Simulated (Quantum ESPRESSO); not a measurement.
# Ni: geometry relaxation (part 2 of 2)

The same run, continued: Ni (P6₃/mmc, 2 atoms in the cell); Kohn-Sham DFT of a periodic cell, PBEsol, GBRV 1.5 PBEsol, spin-polarised (Quantum ESPRESSO 7.5); cutoff 612.26 eV, 8×8×5 k-mesh, fermi-dirac of 0.05 eV, collinear spins. The structure derives from a Materials Project entry.

Geometry of the input (Å; fractional positions):
```
2.4480  0.0000  0.0000
-1.2240  2.1201  0.0000
0.0000  0.0000  4.2357
Ni 0.6667  0.3333  0.7500
Ni 0.3333  0.6667  0.2500
```

Log, continued
```
          k = 0.1250 0.2165 0.2312 (   750 PWs)   bands (ev):

   -85.9839 -85.9778 -46.5308 -46.5241 -46.4709 -46.4644 -46.4409 -46.4003
    11.1729  12.3717  14.1682  14.5069  14.6376  14.8639  15.5872  15.7113
    16.2677  16.3896  16.5291  17.2412  29.1649  33.6032  34.4692  34.8645
    36.1567  36.9099  44.7289  45.3258  47.1287

          k = 0.1250 0.3608 0.0000 (   754 PWs)   bands (ev):

   -85.9781 -85.9640 -46.5905 -46.5762 -46.5035 -46.4772 -46.4703 -46.3689
    11.7622  13.6209  13.7728  14.2687  14.9441  15.0777  15.5009  15.8045
    16.4651  16.7077  16.8811  22.9692  23.4100  27.8311  31.2034  34.9434
    36.2090  38.2724  39.9890  43.8611  45.5133

          k = 0.1250 0.3608 0.1156 (   754 PWs)   bands (ev):

   -85.9767 -85.9653 -46.5922 -46.5798 -46.5020 -46.4807 -46.4559 -46.3758
    11.9602  13.5472  13.7693  14.3369  14.8014  15.1928  15.4763  15.9435
    16.4688  16.5658  16.9647  20.3291  26.6138  28.1952  31.5285  33.0109
    36.4053  38.2669  41.1970  42.7083  44.4587

          k = 0.1250 0.3608 0.2312 (   751 PWs)   bands (ev):

   -85.9732 -85.9688 -46.5925 -46.5873 -46.4967 -46.4883 -46.4258 -46.3960
    12.4717  13.0821  14.0254  14.3161  14.7938  15.0275  15.6647  16.0134
    16.5295  16.7181  17.0971  18.2197  28.9624  29.9540  31.5384  32.8271
    34.2877  35.7057  42.5684  44.4846  45.4190

          k = 0.1250 0.5052 0.0000 (   765 PWs)   bands (ev):

   -85.9680 -85.9600 -46.6376 -46.6152 -46.5246 -46.4922 -46.4421 -46.3843
    13.0339  13.3253  13.5001  14.6924  14.9721  15.1759  15.2600  16.5146
    16.6897  16.8098  18.4544  22.1362  25.9573  26.4810  29.7833  30.6881
    31.6727  37.2858  38.8161  43.2301  47.6042

          k = 0.1250 0.5052 0.1156 (   761 PWs)   bands (ev):

   -85.9673 -85.9607 -46.6383 -46.6200 -46.5225 -46.4959 -46.4327 -46.3866
    12.9160  13.3242  13.8049  14.2183  14.9950  15.5139  15.5831  16.4679
    16.5267  16.8624  18.4897  21.5119  24.6844  27.2691  30.0611  30.8544
    34.0048  35.3846  41.0602  43.0650  44.4783

          k = 0.1250 0.5052 0.2312 (   759 PWs)   bands (ev):

   -85.9653 -85.9628 -46.6369 -46.6299 -46.5154 -46.5051 -46.4129 -46.3956
    12.9349  13.1721  13.9405  14.1353  15.1773  15.6801  15.9356  16.1476
    16.6344  16.8774  18.8651  20.0142  24.8106  25.8653  31.4863  33.0942
    33.9520  36.3517  40.4950  42.6016  43.8423

          k = 0.2500 0.4330 0.0000 (   765 PWs)   bands (ev):

   -85.9681 -85.9600 -46.6115 -46.6020 -46.5391 -46.5173 -46.4423 -46.3841
    13.2724  13.6482  13.8705  13.9426  14.8346  15.2168  15.2262  16.0163
    16.5770  16.7887  18.4793  24.5985  25.6978  25.8687  27.0896  33.3698
    33.8226  34.3091  35.0890  48.0906  48.4135

          k = 0.2500 0.4330 0.1156 (   767 PWs)   bands (ev):

   -85.9673 -85.9607 -46.6118 -46.6057 -46.5394 -46.5211 -46.4323 -46.3861
    13.3017  13.5608  13.9101  14.1404  14.9111  14.9587  15.3353  16.1511
    16.3680  16.8673  18.6153  22.4777  26.2178  26.6613  28.7601  31.4203
    31.8742  37.2145  37.3317  43.9064  49.3624

          k = 0.2500 0.4330 0.2312 (   758 PWs)   bands (ev):

   -85.9653 -85.9628 -46.6125 -46.6110 -46.5369 -46.5295 -46.4118 -46.3946
    13.3661  13.4550  14.1174  14.3884  14.6738  14.8630  15.5050  15.8774
    16.6202  16.9059  19.1171  20.3787  27.1687  27.5927  28.7879  29.3683
    33.6382  37.3840  40.9501  42.7241  45.3635

          k = 0.2500 0.5774 0.0000 (   763 PWs)   bands (ev):

   -85.9628 -85.9594 -46.6196 -46.5965 -46.5663 -46.5383 -46.4225 -46.3986
    13.6476  13.6944  13.7358  14.2712  14.8772  14.9199  15.4070  16.3881
    16.5212  16.6110  20.8826  21.8674  25.1599  28.3418  28.3754  30.1840
    31.2888  33.2424  34.2251  48.7199  51.4515

          k = 0.2500 0.5774 0.1156 (   774 PWs)   bands (ev):

   -85.9625 -85.9598 -46.6188 -46.6011 -46.5665 -46.5425 -46.4159 -46.3969
    13.5036  13.8187  14.0235  14.1031  14.7386  14.9605  15.4965  16.2941
    16.4625  16.6900  21.1527  21.9257  25.2119  26.6563  27.2107  30.4600
    33.1221  33.4411  36.8859  45.9642  47.4589

          k = 0.2500 0.5774 0.2312 (   768 PWs)   bands (ev):

   -85.9616 -85.9606 -46.6163 -46.6101 -46.5624 -46.5526 -46.4036 -46.3965
    13.5416  13.7512  14.1096  14.3849  14.5507  14.8860  15.6359  15.8739
    16.6484  16.7629  21.7400  22.0247  24.7664  25.0387  27.2289  28.6058
    36.3381  36.8024  40.0254  41.5951  43.6445

 ------ SPIN DOWN ----------

          k = 0.0000 0.0000 0.0000 (   749 PWs)   bands (ev):

   -84.9918 -84.9663 -45.5872 -45.4569 -45.4569 -45.4346 -45.4346 -45.4019
     8.3449  12.8967  15.5523  15.8592  15.8592  16.0907  16.0907  16.4903
    16.7351  16.7351  17.5407  17.5407  22.6572  40.3772  40.6360  42.8670
    42.8670  43.0534  44.1535  44.1535  45.6792

          k = 0.0000 0.0000 0.1156 (   737 PWs)   bands (ev):

   -84.9894 -84.9687 -45.5697 -45.4548 -45.4548 -45.4368 -45.4368 -45.4198
     8.7021  12.4906  15.4735  15.7614  15.8313  15.8313  16.0314  16.0314
    16.8648  16.8648  17.5043  17.5043  24.4479  37.3501  40.4721  42.4665
    43.1975  43.1975  44.2830  44.2830  47.6768

          k = 0.0000 0.0000 0.2312 (   743 PWs)   bands (ev):

   -84.9830 -84.9751 -45.5236 -45.4663 -45.4492 -45.4492 -45.4423 -45.4423
     9.7239  11.1982  15.2431  15.2993  15.8283  15.8283  15.9105  15.9105
    17.1319  17.1319  17.3709  17.3709  28.1799  32.6428  40.7442  41.4513
    44.0626  44.0626  44.5369  44.5369  46.6201

          k = 0.0000 0.1443 0.0000 (   741 PWs)   bands (ev):

   -84.9867 -84.9629 -45.5769 -45.4870 -45.4657 -45.4653 -45.4407 -45.4044
     8.9055  13.2845  15.4440  15.4966  15.8573  16.0047  16.1116  16.3225
    16.5697  16.5967  17.5802  19.0403  22.7387  36.3040  39.4258  40.0726
    41.2090  42.9544  44.3630  45.1500  46.4500

          k = 0.0000 0.1443 0.1156 (   750 PWs)   bands (ev):

   -84.9844 -84.9652 -45.5621 -45.4835 -45.4697 -45.4633 -45.4431 -45.4185
     9.2528  12.9131  15.1685  15.4603  15.7085  15.9810  16.0626  16.2533
    16.7638  16.7678  17.5273  18.2821  24.7464  36.5792  37.8146  39.8077
    39.8756  41.7228  43.9163  45.0769  47.2120

          k = 0.0000 0.1443 0.2312 (   752 PWs)   bands (ev):

   -84.9785 -84.9711 -45.5244 -45.4867 -45.4725 -45.4571 -45.4505 -45.4493
    10.2446  11.6710  15.0436  15.2902  15.6468  15.8219  16.0470  16.1290
    17.0783  17.1493  17.3567  17.6038  28.5837  33.0836  37.3878  38.6457
    40.9307  41.6006  42.5020  42.7274  49.0245

          k = 0.0000 0.2887 0.0000 (   747 PWs)   bands (ev):

   -84.9741 -84.9551 -45.5601 -45.5498 -45.5382 -45.4863 -45.4558 -45.4124
    10.4665  13.9829  14.5824  15.1736  15.5971  16.1930  16.3124  16.5157
    16.7667  16.9138  17.6287  21.4222  23.1003  30.4095  36.1509  37.2162
    37.8270  41.2391  41.9593  44.9222  45.8796

          k = 0.0000 0.2887 0.1156 (   754 PWs)   bands (ev):

   -84.9722 -84.9569 -45.5694 -45.5446 -45.5243 -45.4834 -45.4587 -45.4223
    10.7669  13.7198  14.5360  15.2389  15.4851  16.0344  16.3509  16.7709
    16.7907  16.9102  17.5531  19.6274  25.7560  30.7267  35.2228  36.6088
    38.7672  39.5887  41.9810  42.5824  43.6081

          k = 0.0000 0.2887 0.2312 (   748 PWs)   bands (ev):

   -84.9675 -84.9616 -45.5679 -45.5566 -45.4868 -45.4758 -45.4664 -45.4495
    11.6065  12.7561  14.7536  15.1100  15.5065  15.7821  16.4719  16.6500
    17.1023  17.2794  17.3539  18.1252  29.6820  31.6063  33.2555  34.5079
    37.9265  39.9694  40.1602  41.0300  46.4861

          k = 0.0000 0.4330 0.0000 (   756 PWs)   bands (ev):

   -84.9605 -84.9481 -45.6337 -45.6098 -45.5164 -45.5065 -45.4713 -45.4267
    12.4424  13.8906  14.0818  15.2176  15.8198  15.8794  16.0653  17.4918
    17.5725  17.6180  17.6439  23.3108  24.2398  26.2386  32.5076  33.4059
    33.8671  39.8965  40.6746  42.9704  44.9715

          k = 0.0000 0.4330 0.1156 (   753 PWs)   bands (ev):

   -84.9593 -84.9493 -45.6363 -45.6159 -45.5031 -45.5028 -45.4747 -45.4317
    12.5605  13.7443  14.2577  14.9481  15.9093  16.1870  16.3223  17.3762
    17.4984  17.5118  17.6603  21.0604  25.7069  27.5520  30.7948  34.3808
    35.6627  39.8054  40.2778  40.6752  43.3828

          k = 0.0000 0.4330 0.2312 (   759 PWs)   bands (ev):

   -84.9562 -84.9524 -45.6365 -45.6281 -45.4943 -45.4835 -45.4742 -45.4478
    12.8903  13.3500  14.5321  14.7743  16.2204  16.5203  16.7156  16.9688
    17.5626  17.6087  17.6227  18.9364  26.6410  27.8348  32.2712  35.8284
    35.8739  38.0028  39.0715  39.8982  42.7826

          k = 0.0000-0.5774 0.0000 (   764 PWs)   bands (ev):

   -84.9542 -84.9459 -45.6642 -45.6391 -45.5147 -45.4976 -45.4778 -45.4377
    13.3806  13.6222  13.9300  15.5720  15.6646  15.9698  16.0305  17.6445
    17.7987  17.8905  19.1786  20.9726  26.5015  26.9128  29.6243  30.3692
    33.0187  39.6440  40.0961  42.0564  44.7217

          k = 0.0000-0.5774 0.1156 (   758 PWs)   bands (ev):

   -84.9534 -84.9467 -45.6661 -45.6452 -45.5112 -45.4876 -45.4814 -45.4396
    13.2055  13.6158  14.3091  14.7627  16.0959  16.1064  16.8302  17.4488
    17.8154  17.8832  18.8090  20.6722  25.5705  25.7258  31.5441  32.1446
    33.5554  39.6854  39.7824  39.9435  45.5105

          k = 0.0000-0.5774 0.2312 (   754 PWs)   bands (ev):

   -84.9513 -84.9488 -45.6659 -45.6576 -45.5020 -45.4906 -45.4665 -45.4485
    13.1874  13.4220  14.5204  14.5888  16.4822  16.6385  16.9904  17.6570
    17.8390  17.8639  18.4085  19.7210  24.7106  24.7305  34.5753  34.9904
    35.0532  37.2713  39.0058  39.3167  42.1584

          k = 0.1250 0.2165 0.0000 (   751 PWs)   bands (ev):

   -84.9778 -84.9573 -45.5582 -45.5317 -45.5205 -45.4783 -45.4569 -45.4096
     9.9739  13.8978  14.8104  15.1197  15.7248  16.1266  16.1495  16.5460
    16.6203  16.8353  17.5750  20.7514  22.9820  33.3217  33.7695  39.8140
    40.4289  41.4430  41.8908  43.2713  44.3888

          k = 0.1250 0.2165 0.1156 (   752 PWs)   bands (ev):

   -84.9759 -84.9593 -45.5560 -45.5235 -45.5183 -45.4777 -45.4593 -45.4204
    10.2947  13.5932  14.6797  15.1822  15.7083  15.7647  16.3783  16.5195
    16.8371  16.8449  17.5175  19.2758  25.4238  33.6187  34.1180  38.0301
    38.1288  39.7562  43.5718  43.6792  45.6037

          k = 0.1250 0.2165 0.2312 (   750 PWs)   bands (ev):

   -84.9707 -84.9644 -45.5466 -45.5334 -45.4877 -45.4746 -45.4648 -45.4485
    11.2025  12.4831  14.8467  15.2332  15.3912  15.6263  16.3914  16.5243
    17.1030  17.2220  17.3567  17.9892  29.3800  33.7772  34.5900  35.0231
    36.2566  37.0522  44.7540  45.3470  47.1796

          k = 0.1250 0.3608 0.0000 (   754 PWs)   bands (ev):

   -84.9647 -84.9500 -45.5983 -45.5833 -45.5274 -45.5073 -45.4798 -45.4214
    11.8298  14.2558  14.2862  14.9111  15.6894  15.7912  16.2356  16.6526
    17.3551  17.5509  17.7292  23.2684  23.7180  28.0649  31.3589  35.0484
    36.3858  38.3195  40.1455  43.9867  45.5252

          k = 0.1250 0.3608 0.1156 (   754 PWs)   bands (ev):

   -84.9633 -84.9514 -45.6022 -45.5884 -45.5131 -45.5040 -45.4823 -45.4274
    12.0548  14.0105  14.4104  14.9849  15.5283  15.8897  16.2243  16.7808
    17.3074  17.4534  17.8093  20.7472  26.8478  28.4200  31.6958  33.1695
    36.5183  38.3714  41.3045  42.7887  44.5675

          k = 0.1250 0.3608 0.2312 (   751 PWs)   bands (ev):

   -84.9596 -84.9551 -45.6041 -45.5978 -45.5021 -45.4943 -45.4735 -45.4457
    12.6542  13.4049  14.6957  14.9907  15.4745  15.7034  16.4411  16.8110
    17.3807  17.6140  17.8618  18.7886  29.1969  30.1419  31.7342  32.9749
    34.4284  35.8146  42.6435  44.5227  45.5337

          k = 0.1250 0.5052 0.0000 (   765 PWs)   bands (ev):

   -84.9543 -84.9459 -45.6476 -45.6240 -45.5293 -45.4979 -45.4953 -45.4374
    13.4150  13.9438  14.0542  15.1613  15.6508  15.8968  16.0247  17.4028
    17.5316  17.7294  19.0977  22.4856  26.1726  26.6996  29.9426  30.8876
    31.8599  37.3269  38.9635  43.3704  47.5903

          k = 0.1250 0.5052 0.1156 (   761 PWs)   bands (ev):

   -84.9535 -84.9467 -45.6493 -45.6299 -45.5282 -45.5000 -45.4855 -45.4385
    13.3464  13.8939  14.3501  14.8263  15.7150  16.1557  16.2809  17.3043
    17.4073  17.7820  19.0885  21.8137  25.0255  27.4751  30.2526  31.0093
    34.1516  35.4917  41.1371  43.1914  44.5573

          k = 0.1250 0.5052 0.2312 (   759 PWs)   bands (ev):

   -84.9514 -84.9488 -45.6493 -45.6416 -45.5213 -45.5102 -45.4632 -45.4458
    13.4019  13.6641  14.5946  14.8045  15.8302  16.3076  16.6863  16.9440
    17.5194  17.7868  19.3231  20.3451  25.1715  26.1673  31.6417  33.2561
    34.0520  36.4194  40.6458  42.6834  43.9325

          k = 0.2500 0.4330 0.0000 (   765 PWs)   bands (ev):

   -84.9543 -84.9458 -45.6203 -45.6102 -45.5445 -45.5217 -45.4981 -45.4372
    13.5247  14.2065  14.4686  14.5704  15.5254  15.9157  15.9876  16.8896
    17.4114  17.7048  19.1699  24.8434  25.9461  26.1273  27.2908  33.5321
    33.9152  34.5031  35.2422  48.1496  48.4202

          k = 0.2500 0.4330 0.1156 (   767 PWs)   bands (ev):

   -84.9535 -84.9466 -45.6212 -45.6156 -45.5456 -45.5270 -45.4846 -45.4378
    13.5962  14.1132  14.5322  14.7556  15.5711  15.6693  16.0808  17.0088
    17.1976  17.7854  19.2779  22.7757  26.4768  26.9065  28.9331  31.6070
    32.0443  37.3269  37.4549  43.9821  49.3773

          k = 0.2500 0.4330 0.2312 (   758 PWs)   bands (ev):

   -84.9514 -84.9488 -45.6235 -45.6227 -45.5439 -45.5362 -45.4613 -45.4442
    13.7672  13.9555  14.7561  15.0017  15.3558  15.5048  16.2720  16.6726
    17.4929  17.8175  19.6656  20.7733  27.4236  27.8396  28.9932  29.5765
    33.7655  37.4724  41.0314  42.8488  45.4023

          k = 0.2500 0.5774 0.0000 (   763 PWs)   bands (ev):

   -84.9488 -84.9453 -45.6287 -45.6044 -45.5730 -45.5435 -45.4773 -45.4524
    14.2035  14.2338  14.3355  14.7697  15.5654  15.5859  16.1859  17.2790
    17.3519  17.5204  21.2945  22.2767  25.4044  28.5246  28.5587  30.3960
    31.4832  33.3671  34.3878  48.7760  51.4174

          k = 0.2500 0.5774 0.1156 (   774 PWs)   bands (ev):

   -84.9485 -84.9457 -45.6287 -45.6103 -45.5743 -45.5485 -45.4685 -45.4489
    14.0484  14.4081  14.5865  14.6527  15.4286  15.5948  16.2665  17.1134
    17.3527  17.5973  21.5411  22.3102  25.4691  26.9092  27.4321  30.6500
    33.2542  33.6008  37.0086  45.9962  47.5239

          k = 0.2500 0.5774 0.2312 (   768 PWs)   bands (ev):

   -84.9476 -84.9465 -45.6276 -45.6213 -45.5707 -45.5599 -45.4534 -45.4462
    14.0880  14.2895  14.7614  15.0202  15.1722  15.4836  16.4145  16.6766
    17.5400  17.6637  22.0643  22.3468  25.0881  25.3668  27.4577  28.8195
    36.4258  36.9184  40.1305  41.6677  43.7459

     the Fermi energy is    17.5014 ev

!    total energy              =    -686.16883448 Ry
     estimated scf accuracy    <          1.2E-10 Ry
     smearing contrib. (-TS)   =      -0.00259026 Ry
     internal energy E=F+TS    =    -686.16624422 Ry

     The total energy is F=E-TS. E is the sum of the following terms:
     one-electron contribution =    -386.29048397 Ry
     hartree contribution      =     215.69921007 Ry
     xc contribution           =     -70.35755799 Ry
     ewald contribution        =    -445.21741233 Ry

     total magnetization       =     1.41 Bohr mag/cell
     absolute magnetization    =     1.59 Bohr mag/cell

     convergence has been achieved in  13 iterations

     Forces acting on atoms (cartesian axes, Ry/au):

     atom    1 type  1   force =     0.00000000    0.00000000    0.00000000
     atom    2 type  1   force =     0.00000000   -0.00000000    0.00000000

     Total force =     0.000000     Total SCF correction =     0.000000

     Computing stress (Cartesian axis) and pressure

          total   stress  (Ry/bohr**3)                   (kbar)     P=      -99.48
  -0.00040649  -0.00000000   0.00000000          -59.80       -0.00        0.00
  -0.00000000  -0.00040649   0.00000000           -0.00      -59.80        0.00
  -0.00000000   0.00000000  -0.00121572           -0.00        0.00     -178.84

     BFGS Geometry Optimization
     Energy error            =      1.8E-48 Ry
     Gradient error          =      9.6E-25 Ry/Bohr

     bfgs converged in   1 scf cycles and   0 bfgs steps
     (criteria: energy <  1.0E-05 Ry, force <  4.0E-04 Ry/Bohr)

     End of BFGS Geometry Optimization

     Final energy             =    -686.1688344768 Ry
Begin final coordinates

ATOMIC_POSITIONS (alat)
Ni               0.4999999996        0.2886751343        1.2976961550
Ni              -0.0000000000        0.5773502687        0.4325653850
End final coordinates

=------------------------------------------------------------------------------=
   JOB DONE.
=------------------------------------------------------------------------------=
```

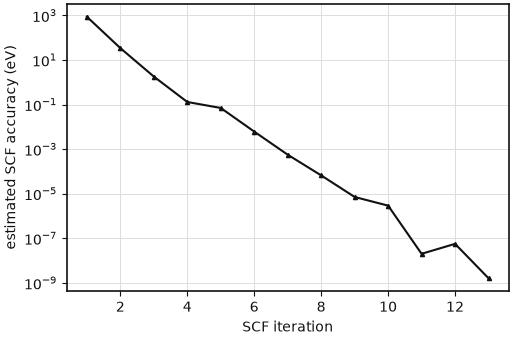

Convergence of the self-consistent field: estimated SCF accuracy against the iteration. The field takes 13 iterations in all.

Key numbers

```tsv
quantity	value
outcome	converged
space group (tolerance 0.01 Å)	P6₃/mmc (194)
electrons treated	36
free energy	−9335.8026 eV
Fermi energy	17.501 eV
gap on the k-point mesh	none (metallic)
net moment of the cell	1.41 μB
integrated absolute moment	1.59 μB
pressure	−9.95 GPa
final volume	21.98 Å³
largest force (length of the vector)	under 0.001 eV/Å
wall time	9.5 s (CPU time 19 s)
peak memory	0.18 GiB
```

Remarks

Points of doubt noted for this run: coarse mesh.

Hardware: 2 MPI ranks of Arm Neoverse V2. The host was shared with other jobs.
